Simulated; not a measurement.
System: PtSe₂, space group P-3m1 (No. 164).

The given structure:
```
CELL_PARAMETERS angstrom
3.72400 0.00000 0.00000
-1.86200 3.22508 0.00000
0.00000 0.00000 5.06200
ATOMIC_POSITIONS crystal
Pt 0.00000 0.00000 0.00000
Se 0.33333 0.66667 0.25000
Se 0.66667 0.33333 0.75000
```

Computed with an electronic-structure code: biaxial strain in the xy plane and strain along z of a crystal, fractional coordinates fixed, by plane-wave density functional theory with PAW datasets, free energies less that of the undisturbed cell, pressure positive in compression. Level: PBE, no spin polarisation.

- wave cutoff: 420 eV
- k mesh: 12×12×10
- occupations: Gaussian
- smearing width: 0.15 eV
- k shift: (0, 0, 0) (mesh steps)
- start: as given

Describe the result: the map of the energy change and pressure over strain zz and strain xx = yy. The grid: strain zz −0.03, −0.015, 0, 0.015, 0.03 ; strain xx = yy −0.03, −0.015, 0, 0.015, 0.03.

At the origin a neighbouring grid point lies 25 meV/atom lower, so the given structure isn't at the minimum of this landscape. The energy change is least, −26 meV/atom, at strain zz of 0.03 and strain xx = yy of 0.015, and largest, 164 meV/atom, at strain zz of −0.03 and strain xx = yy of −0.03. Near the origin the softest direction lies along strain zz, turned by about 17° so that strain xx = yy takes the opposite sign; the curvature across the valley is 14.9 times that along it. The pressure is least, −3.24 GPa, at strain zz of 0.03 and strain xx = yy of 0.03, and largest, 23.74 GPa, at strain zz of −0.03 and strain xx = yy of −0.03.

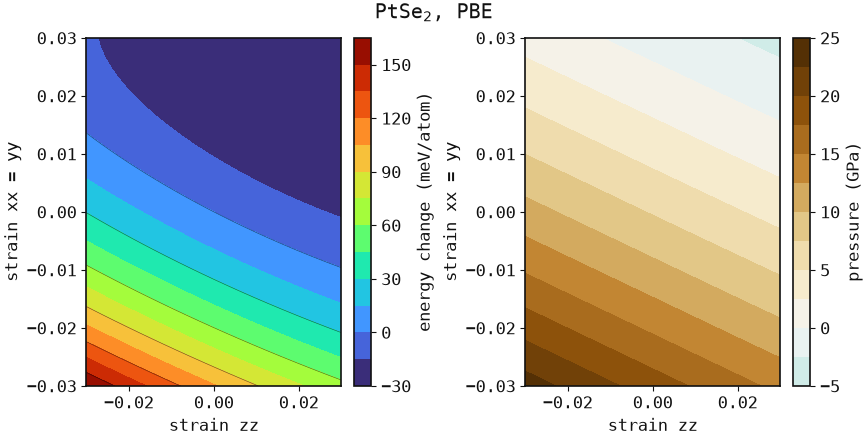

Limits of the calculation: reference crystal is not relaxed.

Cost: 25 of the runs behind this (PBE single point; inputs of 3 atoms) needed 5.3 to 11 s of wall time each (median 7.8 s), on one thread of AMD EPYC 9R45 (Zen 5) or Intel Xeon Platinum 8488C (Sapphire Rapids). Launch command: `dft run input.yaml --threads 1 --pin off --max-ram 2560MiB --backend cpu --events-out ev --progress --plain --runs-dir out`. The hosts were shared, and the program was a development build.
